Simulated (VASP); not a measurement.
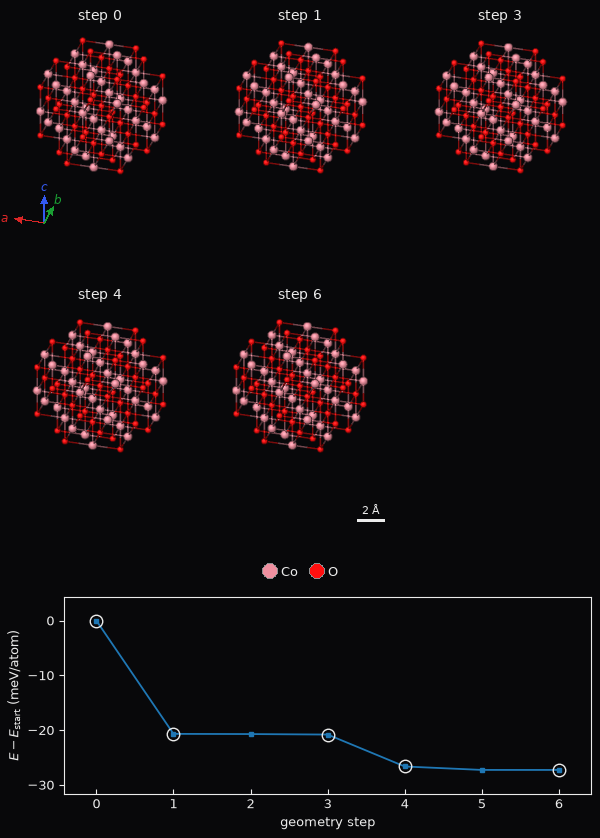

Frames of a relaxation of solid CoO (set up in Fm-3m), marked on the history of the run. A ball-and-stick model of the conventional cell (2 times the calculation's cell), seen from a free direction. Lengths and directions refer to the drawn axes.

The run lets cell and atoms move.

Method: Kohn-Sham DFT of a periodic cell, r2SCAN, VASP PAW PBE potentials, recommended (VASP 6.6.1).

Input
```
SYSTEM = CoO
  PREC = Accurate
  ENCUT = 600
  EDIFF = 1E-6
  ISMEAR = 0
  SIGMA = 0.03
  LREAL = .False.
  LASPH = .True.
  NELM = 150
  ALGO = Normal
  ISIF = 3
  LWAVE = .False.
  LCHARG = .False.
  ISPIN = 2
  MAGMOM = 3 -3 0 0
  LORBIT = 11
  LMAXMIX = 4
  METAGGA = R2SCAN
  LMIXTAU = .True.
  IBRION = 2
  NSW = 90
  EDIFFG = -0.01
  AMIX = 0.2
  BMIX = 1E-4
  AMIX_MAG = 0.8
  BMIX_MAG = 1E-4
```

Run as
```bash
cat potpaw_PBE.64/Co/POTCAR potpaw_PBE.64/O/POTCAR > POTCAR
mpirun -np 1 vasp_std > vasp.out
```

Question: What happens along the run?

Answer: The run was cut off at its time limit before it had confirmed the relaxation, so the last structure need not be the relaxed one. No atom moves by more than 0.005 Å relative to the cell. Cell: a 4.263 → 4.479 Å (+5.1 %), b = c 4.263 → 4.123 Å (−3.3 %). Volume −1.7 %. Among the contacts that change: Co–O 2.131 → 2.240 Å, Co–O 2.131 → 2.062 Å. The space group (tolerance 0.01 Å) goes from Fm-3m (No. 225) to I4/mmm (No. 139). The energy falls by 27.3 meV per atom in 6 geometry steps. All forces vanish by symmetry, so only the cell relaxes. Pressure: −4.77 GPa at the start and 0.56 GPa at the end. From step 0 to 1: volume −4.2 %, energy −20.7 meV per atom. From step 1 to 3: volume −0.4 %, energy −0.1 meV per atom. From step 3 to 4: volume +2.1 %, energy −5.8 meV per atom. From step 4 to 6: volume +0.9 %, energy −0.6 meV per atom.

```json
{"step": "0", "E − E(0), meV/atom": "0.00", "pressure, GPa": "-4.77", "volume, Å³/atom": "9.684"}
{"step": "1", "E − E(0), meV/atom": "-20.68", "pressure, GPa": "2.60", "volume, Å³/atom": "9.279"}
{"step": "2", "E − E(0), meV/atom": "-20.71", "pressure, GPa": "4.02", "volume, Å³/atom": "9.223"}
{"step": "3", "E − E(0), meV/atom": "-20.80", "pressure, GPa": "3.49", "volume, Å³/atom": "9.243"}
{"step": "4", "E − E(0), meV/atom": "-26.63", "pressure, GPa": "1.85", "volume, Å³/atom": "9.434"}
{"step": "5", "E − E(0), meV/atom": "-27.26", "pressure, GPa": "0.47", "volume, Å³/atom": "9.525"}
{"step": "6", "E − E(0), meV/atom": "-27.26", "pressure, GPa": "0.56", "volume, Å³/atom": "9.520"}
```

The r2SCAN cell relaxation behind this (4 atoms in its input) was stopped at its time limit after 51 min of wall time on one MPI rank of Intel Xeon Platinum 8259CL (Skylake/Cascade Lake). The host was shared with other jobs.
